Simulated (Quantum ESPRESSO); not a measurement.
**Projected density-of-states run of MnNi3 (part 2 of 2)**

MnNi3 (Pm-3m, 4 atoms in the cell); Kohn-Sham DFT of a periodic cell, PBEsol, GBRV 1.5 PBEsol, spin-polarised (Quantum ESPRESSO 7.5); cutoff 612.26 eV, 3×3×3 k-mesh, fermi-dirac of 0.05 eV, collinear spins. The structure derives from an entry of the Crystallography Open Database.

Geometry of the input (Å; fractional positions):
```
3.5930  0.0000  0.0000
0.0000  3.5930  0.0000
0.0000  0.0000  3.5930
Ni 0.5000  0.5000  0.0000
Ni 0.5000  0.0000  0.5000
Ni 0.0000  0.5000  0.5000
Mn 0.0000  0.0000  0.0000
```

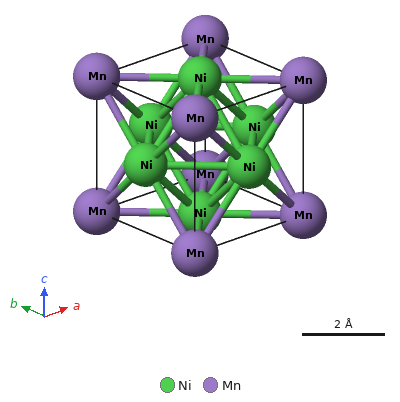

The input geometry (ball-and-stick view of the cell of the calculation, seen at an oblique angle). An atom can appear more than once, as a periodic image.

Log, continued:
```
     total magnetization       =    -4.73 Bohr mag/cell
     absolute magnetization    =     5.18 Bohr mag/cell

     iteration # 18     ecut=    45.00 Ry     beta= 0.30
     Davidson diagonalization with overlap
     ethr =  2.36E-07,  avg # of iterations =  1.1

     total energy              =   -1240.37254780 Ry
     estimated scf accuracy    <       0.00003787 Ry

     total magnetization       =    -4.74 Bohr mag/cell
     absolute magnetization    =     5.19 Bohr mag/cell

     iteration # 19     ecut=    45.00 Ry     beta= 0.30
     Davidson diagonalization with overlap
     ethr =  5.49E-08,  avg # of iterations =  2.0

     total energy              =   -1240.37256157 Ry
     estimated scf accuracy    <       0.00000234 Ry

     total magnetization       =    -4.75 Bohr mag/cell
     absolute magnetization    =     5.22 Bohr mag/cell

     iteration # 20     ecut=    45.00 Ry     beta= 0.30
     Davidson diagonalization with overlap
     ethr =  3.39E-09,  avg # of iterations =  2.0

     total energy              =   -1240.37256249 Ry
     estimated scf accuracy    <       0.00000196 Ry

     total magnetization       =    -4.75 Bohr mag/cell
     absolute magnetization    =     5.22 Bohr mag/cell

     iteration # 21     ecut=    45.00 Ry     beta= 0.30
     Davidson diagonalization with overlap
     ethr =  2.85E-09,  avg # of iterations =  1.3

     total energy              =   -1240.37256299 Ry
     estimated scf accuracy    <       0.00000024 Ry

     total magnetization       =    -4.75 Bohr mag/cell
     absolute magnetization    =     5.22 Bohr mag/cell

     iteration # 22     ecut=    45.00 Ry     beta= 0.30
     Davidson diagonalization with overlap
     ethr =  3.43E-10,  avg # of iterations =  1.2

     total energy              =   -1240.37256302 Ry
     estimated scf accuracy    <       0.00000003 Ry

     total magnetization       =    -4.75 Bohr mag/cell
     absolute magnetization    =     5.22 Bohr mag/cell

     iteration # 23     ecut=    45.00 Ry     beta= 0.30
     Davidson diagonalization with overlap
     ethr =  4.93E-11,  avg # of iterations =  1.9

     total energy              =   -1240.37256304 Ry
     estimated scf accuracy    <          6.8E-09 Ry

     total magnetization       =    -4.75 Bohr mag/cell
     absolute magnetization    =     5.22 Bohr mag/cell

     iteration # 24     ecut=    45.00 Ry     beta= 0.30
     Davidson diagonalization with overlap
     ethr =  9.83E-12,  avg # of iterations =  1.2

     total energy              =   -1240.37256304 Ry
     estimated scf accuracy    <          1.6E-09 Ry

     total magnetization       =    -4.75 Bohr mag/cell
     absolute magnetization    =     5.22 Bohr mag/cell

     iteration # 25     ecut=    45.00 Ry     beta= 0.30
     Davidson diagonalization with overlap
     ethr =  2.26E-12,  avg # of iterations =  1.7

     Magnetic moment per site  (integrated on atomic sphere of radius R)
     atom   1 (R=0.292)  charge= 16.8016  magn= -0.5789
     atom   2 (R=0.292)  charge= 16.8016  magn= -0.5788
     atom   3 (R=0.292)  charge= 16.8016  magn= -0.5789
     atom   4 (R=0.292)  charge= 13.3415  magn= -3.0724

     End of self-consistent calculation

 ------ SPIN UP ------------

          k = 0.0000 0.0000 0.0000 (  1575 PWs)   bands (ev):

   -85.5606 -85.5344 -85.5344 -59.9686 -46.1710 -46.1710 -46.1710 -46.1273
   -46.1273 -46.1273 -46.0015 -46.0015 -46.0015 -28.9078 -28.9078 -28.9078
     8.2741  13.0006  13.0044  13.0044  13.6632  13.6632  13.6632  15.5105
    15.5105  15.5105  16.4905  16.4905  16.9779  17.2544  17.2544  17.2544
    18.7053  18.7053  19.1770  19.1770  19.1770  19.3427  19.3427  19.3427
    26.5880  26.5880  26.8463  30.5186  30.5186  30.5186  31.9582  31.9582
    31.9582

          k = 0.0000 0.0000 0.3333 (  1594 PWs)   bands (ev):

   -85.5550 -85.5399 -85.5344 -59.9685 -46.1578 -46.1578 -46.1532 -46.1325
   -46.1325 -46.1282 -46.0207 -46.0095 -46.0095 -28.9153 -28.9082 -28.9082
     9.6324  12.4937  13.5579  13.7260  14.0804  14.1229  14.1229  15.0530
    15.4795  15.4795  15.9660  16.0263  16.0263  16.2018  16.4262  16.6216
    17.2552  17.8916  17.8916  18.3845  18.7088  19.1336  22.7113  22.7113
    26.7613  26.7850  27.3428  27.3428  28.2877  29.5314  32.3001  33.3664
    33.3664

          k = 0.0000 0.3333 0.3333 (  1602 PWs)   bands (ev):

   -85.5505 -85.5409 -85.5379 -59.9683 -46.1777 -46.1462 -46.1417 -46.1412
   -46.1340 -46.0983 -46.0599 -46.0194 -45.9854 -28.9148 -28.9140 -28.9086
    10.8578  13.2725  13.4227  14.0997  14.1983  14.2902  14.5152  14.8010
    14.8949  15.2806  15.3814  15.7410  15.9565  15.9894  16.2195  16.5772
    16.6882  18.0712  18.1138  18.1567  18.3327  19.0131  20.1744  22.3787
    24.7794  27.4292  29.0362  29.0534  29.4701  30.4916  33.0065  33.1008
    33.5694

          k = 0.3333 0.3333 0.3333 (  1580 PWs)   bands (ev):

   -85.5474 -85.5409 -85.5409 -59.9680 -46.1809 -46.1754 -46.1754 -46.1020
   -46.1008 -46.1008 -46.0959 -45.9874 -45.9874 -28.9142 -28.9129 -28.9129
    11.7424  13.2991  13.2991  13.3604  14.6521  14.8214  14.8214  15.0802
    15.2645  15.2645  15.6130  15.6500  15.6500  16.0314  16.0314  16.2906
    17.0713  17.8751  17.8751  18.2854  18.2854  19.8544  19.8544  19.9818
    24.2571  24.2571  24.5924  27.7448  33.8436  33.8436  34.4943  35.8261
    37.1317

          k = 0.0000 0.3333 0.0000 (  1594 PWs)   bands (ev):

   -85.5550 -85.5400 -85.5344 -59.9685 -46.1578 -46.1578 -46.1532 -46.1325
   -46.1325 -46.1282 -46.0207 -46.0095 -46.0095 -28.9153 -28.9082 -28.9082
     9.6324  12.4937  13.5579  13.7260  14.0804  14.1229  14.1229  15.0530
    15.4795  15.4795  15.9660  16.0263  16.0263  16.2018  16.4261  16.6216
    17.2552  17.8916  17.8916  18.3845  18.7088  19.1336  22.7113  22.7113
    26.7613  26.7850  27.3428  27.3428  28.2877  29.5314  32.3001  33.3664
    33.3664

          k = 0.3333 0.0000 0.3333 (  1602 PWs)   bands (ev):

   -85.5505 -85.5409 -85.5379 -59.9683 -46.1777 -46.1462 -46.1417 -46.1412
   -46.1340 -46.0983 -46.0599 -46.0194 -45.9854 -28.9148 -28.9140 -28.9086
    10.8578  13.2725  13.4227  14.0997  14.1983  14.2902  14.5152  14.8010
    14.8949  15.2806  15.3814  15.7410  15.9565  15.9894  16.2195  16.5772
    16.6882  18.0712  18.1138  18.1567  18.3327  19.0131  20.1744  22.3787
    24.7794  27.4292  29.0362  29.0534  29.4702  30.4916  33.0066  33.1008
    33.6479

 ------ SPIN DOWN ----------

          k = 0.0000 0.0000 0.0000 (  1575 PWs)   bands (ev):

   -86.3987 -86.3735 -86.3734 -63.5196 -46.9678 -46.9678 -46.9678 -46.9100
   -46.9100 -46.9100 -46.8437 -46.8437 -46.8436 -32.3690 -32.3690 -32.3690
     8.1480  12.0866  12.0866  12.6325  12.8127  12.8127  12.8127  14.6106
    14.6106  14.6106  15.6930  15.6930  16.1998  16.3929  16.3930  16.3930
    16.5432  16.5433  16.8852  16.8852  16.8852  19.2101  19.2101  19.2101
    25.7060  25.7060  26.2135  30.5074  30.5074  30.5074  31.4880  31.4880
    31.4880

          k = 0.0000 0.0000 0.3333 (  1594 PWs)   bands (ev):

   -86.3934 -86.3788 -86.3734 -63.5195 -46.9530 -46.9529 -46.9425 -46.9151
   -46.9151 -46.9108 -46.8703 -46.8533 -46.8533 -32.3749 -32.3694 -32.3694
     9.4990  12.0233  12.6845  13.1121  13.2305  13.3136  13.3136  14.1334
    14.8427  14.8427  15.0064  15.0065  15.2706  15.7390  15.7537  15.8662
    16.0103  16.0103  16.0421  16.2645  16.3937  16.8814  22.1343  22.1343
    26.0908  26.2820  26.8881  26.8881  27.9291  28.8980  31.8793  33.0530
    33.0530

          k = 0.0000 0.3333 0.3333 (  1602 PWs)   bands (ev):

   -86.3889 -86.3797 -86.3769 -63.5193 -46.9617 -46.9368 -46.9361 -46.9262
   -46.9163 -46.8998 -46.8829 -46.8681 -46.8406 -32.3745 -32.3738 -32.3698
    10.6967  12.7977  12.8486  13.3679  13.5082  13.5305  13.6363  14.0484
    14.2431  14.2882  14.4420  14.7420  15.1493  15.2946  15.5148  15.7612
    15.8076  15.8696  16.0747  16.2398  16.3082  17.9402  18.4348  21.5516
    24.1801  26.9715  28.4969  28.6081  29.2257  29.8937  32.4850  32.8097
    33.1699

          k = 0.3333 0.3333 0.3333 (  1580 PWs)   bands (ev):

   -86.3860 -86.3797 -86.3797 -63.5191 -46.9730 -46.9564 -46.9564 -46.9441
   -46.8869 -46.8869 -46.8799 -46.8436 -46.8435 -32.3740 -32.3729 -32.3729
    11.4323  12.5459  12.5459  12.8819  13.9848  13.9848  14.2422  14.5903
    14.6728  14.6728  14.7114  14.7305  14.7305  14.9055  15.0340  15.0340
    16.0769  16.0769  16.2457  16.5793  16.5793  18.5310  18.5310  18.7749
    23.4539  23.4539  23.8363  27.1021  33.5860  33.5860  34.1711  35.7113
    36.6789

          k = 0.0000 0.3333 0.0000 (  1594 PWs)   bands (ev):

   -86.3934 -86.3788 -86.3735 -63.5195 -46.9530 -46.9530 -46.9425 -46.9151
   -46.9151 -46.9108 -46.8703 -46.8533 -46.8533 -32.3749 -32.3694 -32.3694
     9.4990  12.0233  12.6846  13.1121  13.2305  13.3136  13.3136  14.1334
    14.8427  14.8427  15.0065  15.0065  15.2705  15.7390  15.7537  15.8662
    16.0103  16.0103  16.0421  16.2645  16.3937  16.8815  22.1343  22.1343
    26.0908  26.2820  26.8881  26.8881  27.9291  28.8981  31.8793  33.0530
    33.0530

          k = 0.3333 0.0000 0.3333 (  1602 PWs)   bands (ev):

   -86.3889 -86.3798 -86.3768 -63.5193 -46.9617 -46.9368 -46.9361 -46.9261
   -46.9164 -46.8997 -46.8829 -46.8681 -46.8406 -32.3745 -32.3738 -32.3697
    10.6967  12.7977  12.8486  13.3679  13.5082  13.5306  13.6363  14.0484
    14.2431  14.2882  14.4420  14.7420  15.1493  15.2946  15.5149  15.7612
    15.8076  15.8696  16.0747  16.2398  16.3082  17.9401  18.4348  21.5516
    24.1801  26.9715  28.4970  28.6081  29.2257  29.8937  32.4850  32.8097
    33.1699

     the Fermi energy is    16.7322 ev

!    total energy              =   -1240.37256304 Ry
     estimated scf accuracy    <          5.6E-10 Ry
     smearing contrib. (-TS)   =      -0.00226293 Ry
     internal energy E=F+TS    =   -1240.37030011 Ry

     The total energy is F=E-TS. E is the sum of the following terms:
     one-electron contribution =    -686.41105208 Ry
     hartree contribution      =     383.84800251 Ry
     xc contribution           =    -131.83901399 Ry
     ewald contribution        =    -805.96823655 Ry

     total magnetization       =    -4.75 Bohr mag/cell
     absolute magnetization    =     5.22 Bohr mag/cell

     convergence has been achieved in  25 iterations

     Forces acting on atoms (cartesian axes, Ry/au):

     atom    1 type  1   force =     0.00000000    0.00000000    0.00000000
     atom    2 type  2   force =     0.00000000    0.00000000    0.00000000
     atom    3 type  1   force =     0.00000000    0.00000000    0.00000000
     atom    4 type  3   force =     0.00000000    0.00000000    0.00000000

     Total force =     0.000000     Total SCF correction =     0.000000

     Computing stress (Cartesian axis) and pressure

          total   stress  (Ry/bohr**3)                   (kbar)     P=     -145.58
  -0.00098962   0.00000000   0.00000000         -145.58        0.00        0.00
   0.00000000  -0.00098962   0.00000000            0.00     -145.58        0.00
   0.00000000   0.00000000  -0.00098962            0.00        0.00     -145.58

=------------------------------------------------------------------------------=
   JOB DONE.
=------------------------------------------------------------------------------=
```

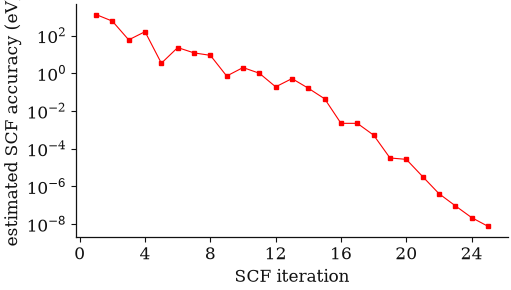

Convergence of the self-consistent field: estimated SCF accuracy against the iteration. The field takes 25 iterations in all.

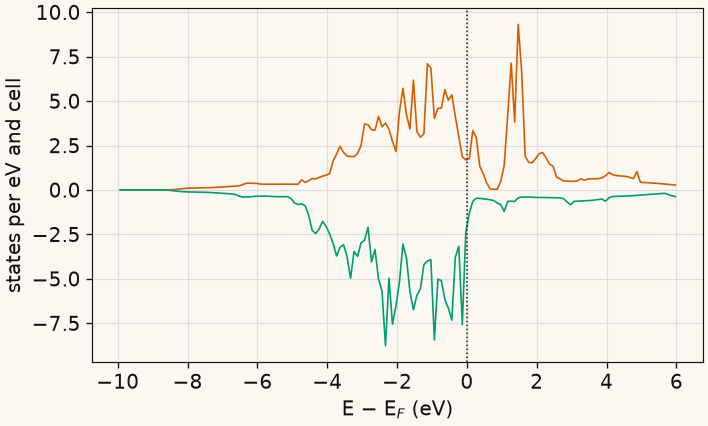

Density of states from the levels on the mesh of the run, whose fine structure reflects that mesh, with energies from the Fermi level of the run (spin down drawn downwards). At the top of the window the curve may fall because the computed bands end.

Results in brief:

| quantity | value |
| --- | --- |
| outcome | converged |
| space group (tolerance 0.01 Å) | Pm-3m (221) |
| electrons treated | 69 |
| free energy | −16876.1285 eV |
| Fermi energy | 16.732 eV |
| gap on the k-point mesh | none (metallic) |
| net moment of the cell | −4.75 μB |
| integrated absolute moment | 5.22 μB |
| pressure | −14.56 GPa |
| largest force (length of the vector) | under 0.001 eV/Å |
| wall time | 53 s (CPU time 1.7 min) |
| peak memory | 0.26 GiB |

Remarks:

Notes on the run: negative rho. Points of doubt noted for this run: coarse mesh. The k-point mesh may be coarse for a cell of this size, so the results may not be converged.

Hardware: 2 MPI ranks of Arm Neoverse V2. The host was shared with other jobs.
